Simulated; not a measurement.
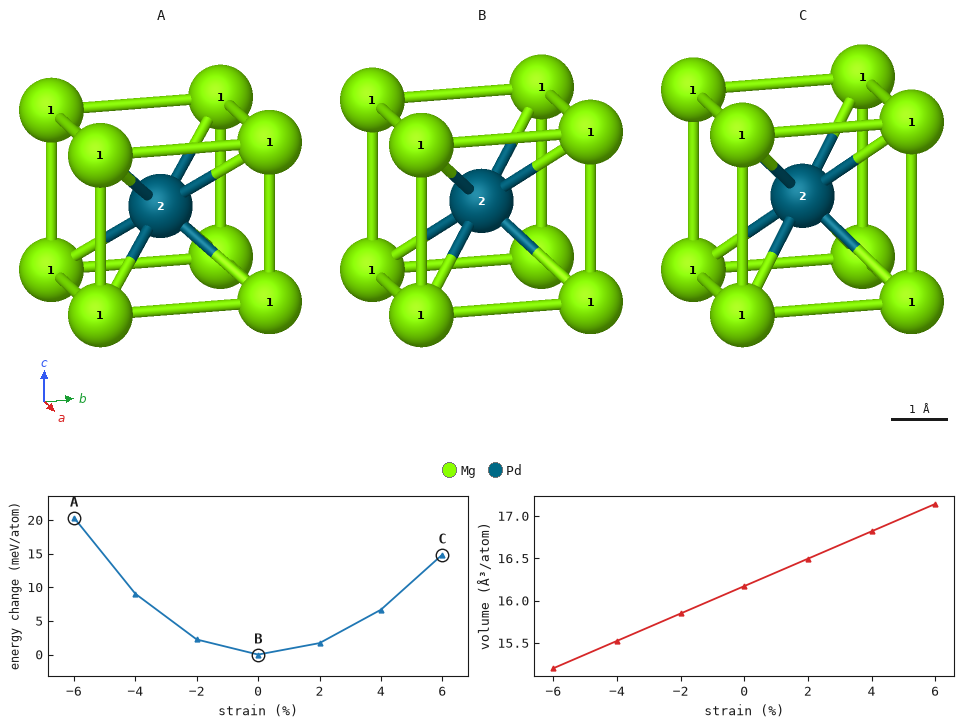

Members of a series of calculations on solid MgPd (set up in Pm-3m), marked on the first curve. Style: ball-and-stick. Shown: the cell of the calculation, slightly off an axis.

Level of theory: DFT PBE, scalar-relativistic, plane waves, PAW. Settings: plane-wave cutoff 420 eV; k-point mesh 14 × 14 × 14; occupations gaussian; smearing width 0.1 eV; no spin polarisation.

Describe the series.

Answer. Strain along c alone, the other axes held, atoms relaxed. A (strain −6.0 %): energy change 20.4 meV/atom, volume 15.20 Å³ per atom. B (strain 0.0 %): energy change 0.0 meV/atom, volume 16.17 Å³ per atom. C (strain 6.0 %): energy change 14.9 meV/atom, volume 17.14 Å³ per atom. The rest compares A with C. Cell: a = b unchanged at 3.186 Å, c 2.995 → 3.377 Å (+12.8 %). Volume +12.8 %. Among the bonded contacts that change: Mg–Mg 2.995 → 3.377 Å, Pd–Pd 2.995 → 3.377 Å, Mg–Pd 2.705 → 2.816 Å.

Timing: 7 of the runs behind this (PBE single point; inputs of 2 atoms) needed 3.7 to 8.4 s of wall time each (median 8.1 s), on one thread (processor not recorded). The program was a development build.
